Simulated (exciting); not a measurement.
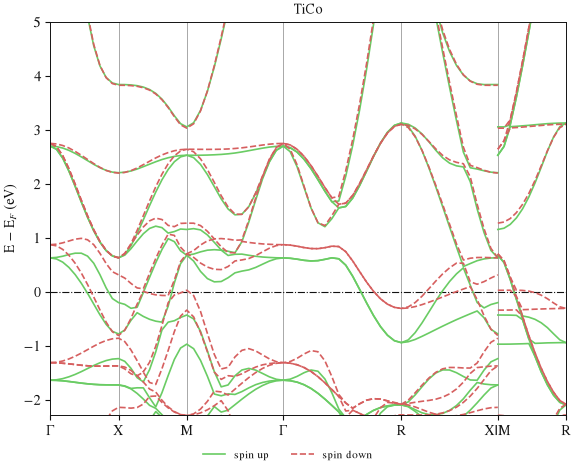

Band structure. Energies are counted from the Fermi level.

This input was run:

```xml
<input>
  <title>TiCo</title>
  <structure speciespath="./" tshift="false">
    <crystal scale="1">
      <basevect>5.642931948835 0.000000000000 0.000000000000</basevect>
      <basevect>0.000000000000 5.642931948835 0.000000000000</basevect>
      <basevect>0.000000000000 0.000000000000 5.642931948835</basevect>
    </crystal>
    <species speciesfile="Co.xml" rmt="2">
      <atom coord="0.500000000000 0.500000000000 0.500000000000" bfcmt="0 0 -8"/>
    </species>
    <species speciesfile="Ti.xml" rmt="2">
      <atom coord="0.000000000000 0.000000000000 0.000000000000" bfcmt="0 0 -8"/>
    </species>
  </structure>
  <groundstate do="fromscratch" ngridk="9 9 9" rgkmax="9" gmaxvr="14" lmaxapw="10" lmaxmat="10" lmaxvr="8" xctype="LDA_PW" stype="Fermi Dirac" swidth="0.00183747" nempty="28" ValenceRelativity="iora*" epsengy="1e-05" epspot="1e-05" maxscl="90" outputlevel="normal">
    <spin reducebf="0.5"/>
  </groundstate>
  <properties>
    <bandstructure>
      <plot1d>
        <path steps="80">
          <point coord="0 0 0" label="G"/>
          <point coord="0 0.5 0" label="X"/>
          <point coord="0.5 0.5 0" label="M"/>
          <point coord="0 0 0" label="G"/>
          <point coord="0.5 0.5 0.5" label="R"/>
          <point coord="0 0.5 0" label="X" breakafter="true"/>
          <point coord="0.5 0.5 0" label="M"/>
          <point coord="0.5 0.5 0.5" label="R"/>
        </path>
      </plot1d>
    </bandstructure>
    <dos nwdos="300" winddos="-0.6 0.5" inttype="tetra" ngrdos="100" nsmdos="0" lmirep="true"/>
  </properties>
</input>
```

System: CsCl-type TiCo, space group Pm-3m, 2 atoms in the cell.

exciting sodium; LDA, all-electron LAPW+lo, shipped species files, valence relativity iora*, collinear spin, ferromagnetic start, no spin-orbit coupling, 9×9×9 k mesh, Fermi-Dirac smearing of 0.05 eV.

Question: Does this material conduct, going by its bands?

Answer: A metal: bands cross the Fermi level along this path.

Question: Which levels at R lie nearest to the Fermi level?

Answer: At R the nearest levels lie 0.31 eV below and 3.11 eV above the Fermi level.

The run ends ferromagnetic, with 0.47 μB a cell. The magnetic state is the one that this start led to; another may lie lower. The cell comes from a database of computed structures, and whether it is the stable form of this composition wasn't checked. Bands are joined in order of energy, so crossings between the computed points show as kinks or gaps.

Timing: the LDA band structure behind this (2 atoms in its input) took 4.1 min on one thread of Arm Neoverse V1. Command: `OMP_NUM_THREADS=1 exciting_smp`. The host was shared with other jobs.
